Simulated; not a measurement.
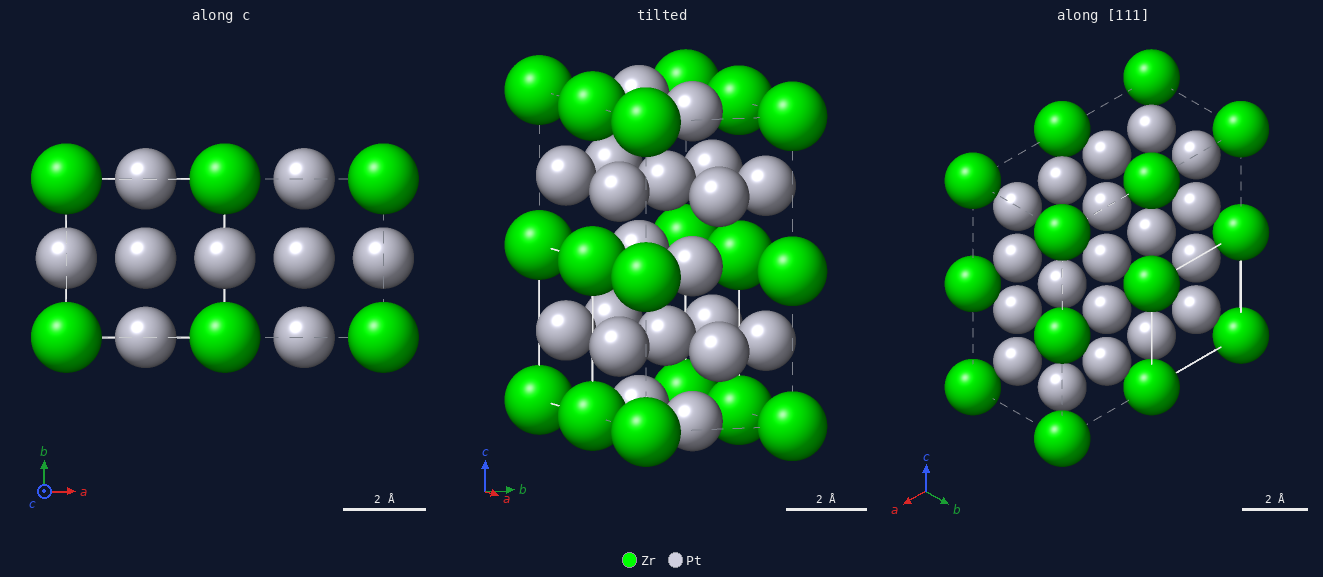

The crystal in a spheres-only representation, seen along the c axis, slightly off an axis and along [111]. A block of 2×1×2 cells is shown, with one conventional unit cell in solid outline.

- It has the composition ZrPt₃.
- The lattice is primitive cubic and the space group Pm-3m (No. 221).
- The arrangement is known as Cu₃Au (L1₂) type.
- Atoms per cell: 4 (1 Zr, 3 Pt).
- Zr is linked to twelve Pt in a cuboctahedral arrangement at about 2.8 Å. Pt is surrounded by eight Pt and four Zr in a cuboctahedral arrangement (about 2.8 Å to Pt, 2.8 Å to Zr).

The structure comes from a structure as deposited in the Crystallography Open Database. The cell was then strained or its atoms displaced on purpose. It was run through an electronic-structure code as a DFT input.

At this level of theory the cell isn't at rest (compressed, at 26 GPa), so its distances can differ from those at equilibrium, the more so the softer the solid.

Run time: the r2SCAN single point behind this (4 atoms in its input) took 7.4 s (wall time) on one thread (processor not recorded). Launch command: `dft run input.yaml --threads 1 --pin off --max-ram 1331MiB --backend cpu --events-out ev --progress --plain --runs-dir out`. The program was a development build.
